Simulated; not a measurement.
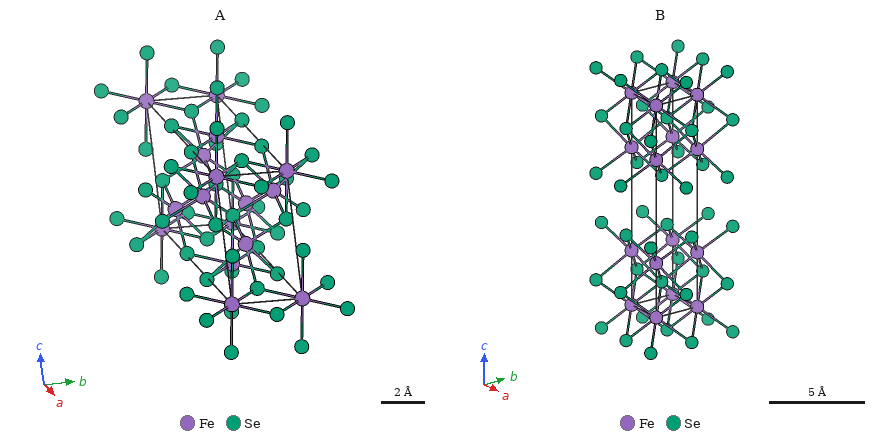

Two structures of Fe₃Se₄, each relaxed to rest (conventional cells in solid outline, small ones repeated, not to one scale). Method: DFT PBE, scalar-relativistic, plane waves, PAW, with collinear spins.

Question: Name structures A and B.

Answer: A: 14 atoms a cell on a base-centred monoclinic lattice, C2/m. B: 7 atoms a cell on a primitive hexagonal lattice, P-3m1.

Question: A or B: which is lower in energy?

Answer: A is lower, by 94 meV/atom at this level of theory (energies at zero smearing). Volumes: A 16.4, B 17.6 Å³/atom.

Cost: of two timed runs behind this (PBE cell relaxation), the shorter took 8 min of wall time and the longer 8.8 min, on 1 to 4 threads of Intel Xeon Platinum 8488C (Sapphire Rapids). Shared hosts; development build.
